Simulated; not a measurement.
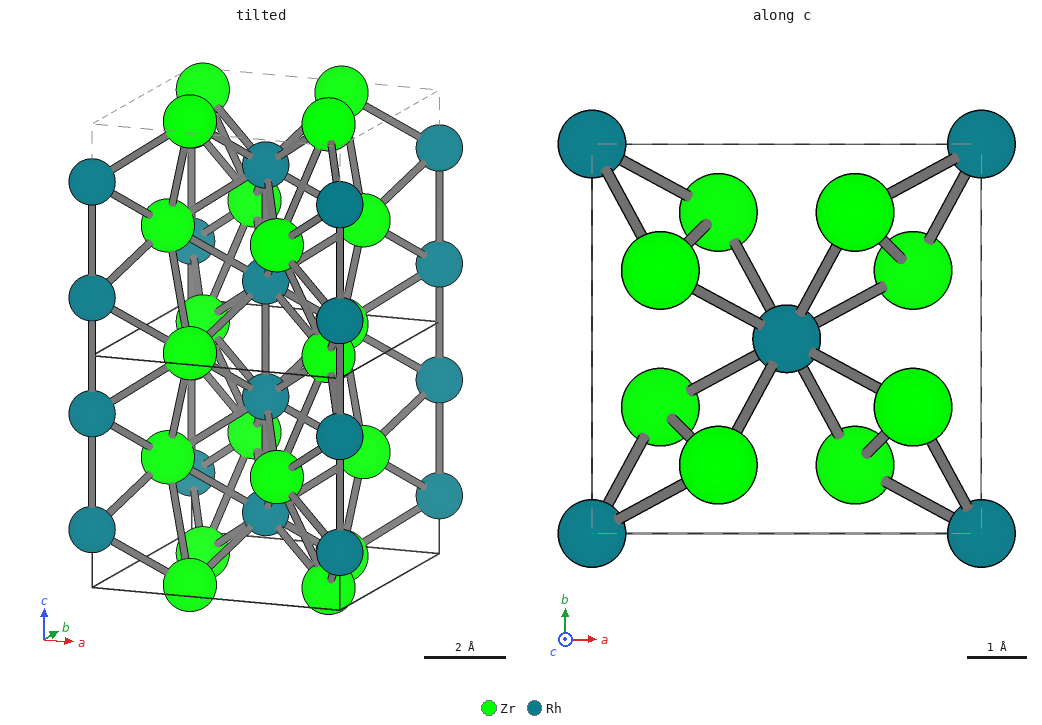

The image is a ball-and-stick drawing of a crystal, viewed slightly off an axis and along the c axis. A block of 1×1×2 cells is shown, with one conventional unit cell in solid outline.

- Chemical formula Zr₂Rh.
- Space group I4/mcm (No. 140), lattice body-centred tetragonal.
- In the cell are 8 Zr, 4 Rh, which makes 4 formula units.
- Counting atoms within bonding range gives coordination numbers of Zr 7 and Rh 10. Some metal-metal contacts may not be counted.

The cell started as a structure based on an entry of the Crystallography Open Database. It was relaxed at fixed volume with DFT r2SCAN, scalar-relativistic, plane waves, PAW.

At this level of theory the run's own cell isn't at rest (stretched, at -10 GPa), so its distances can differ from those at equilibrium, the more so the softer the solid.

The r2SCAN fixed-volume relaxation behind this (6 atoms in its input) needed 2.7 min of wall time on one thread of Arm Neoverse V2, with a peak memory of 1 GiB. The host was shared, and the program was a development build.
